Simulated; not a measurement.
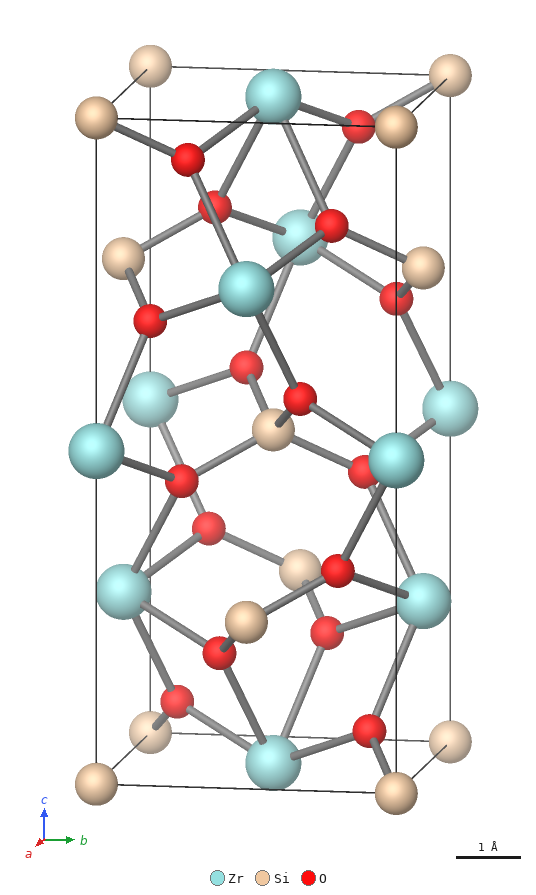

Ball-and-stick drawing of the structure, looking slightly off an axis. The outline marks the conventional unit cell. Cell: a = 4.78 Å, b = 4.78 Å, c = 10.62 Å, α = 90.00°, β = 90.00°, γ = 90.00°.

Where the cell comes from: a structure as deposited in the Crystallography Open Database, scaled to 103.3 % of the listed volume. No relaxation was applied. It went into a calculation with the program.

Question: What is this?

Answer: Formula: ZrSiO$_{4}$. Its lattice is body-centred tetragonal, its space group I4_1/a (No. 88). One cell contains 4 Zr, 4 Si, 16 O, 24 atoms in all. Zr bonds to eight O at about 2.2 to 2.3 Å. Each Si atom is coordinated by four O in a distorted tetrahedral arrangement at about 1.7 Å. O is linked to two Zr and one Si (about 2.2 to 2.3 Å to Zr, 1.7 Å to Si). Some metal-metal contacts may not be counted. The bonds build a three-dimensional framework.

The numbers come from an electronic-structure code, DFT, PAW plane waves, r2SCAN, using a cutoff energy of 500 eV, k-points about 0.31 Å⁻¹ apart, Fermi-Dirac smearing of 0.1 eV, no spin polarisation.

Question: Does it come out as a metal, or with a gap?

Answer: An insulator at this level, with a gap of 4.49 eV on the k-mesh.

Question: What does a Bader analysis give?

Answer: Zr +2.76 e; Si +3.29 e; O -1.51 e.

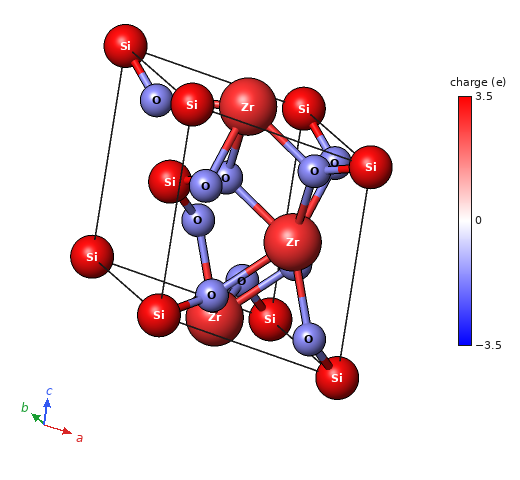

The atoms coloured by those charges. The run's cell of 12 atoms is drawn in a reduced setting, so axes and origin can differ from the first picture.

Question: Has the structure come to rest?

Answer: No. The largest force is 1.40 eV/Å, on O. The pressure is -5.5 GPa, so the cell would contract.

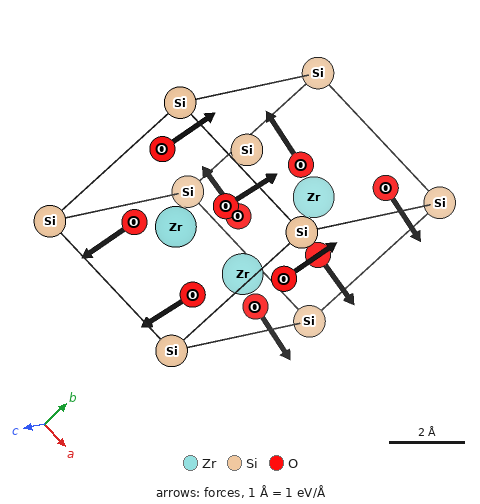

The forces as arrows. The run's cell of 12 atoms is drawn in a reduced setting, so axes and origin can differ from the first picture.

Timing: the run behind this (12 atoms in its input) took 2.6 min of wall time on one thread (processor not recorded). Command: `dft run input.yaml --threads 1 --pin off --max-ram 2560MiB --backend cpu --events-out ev --progress --plain --runs-dir out`. The program was a development build.
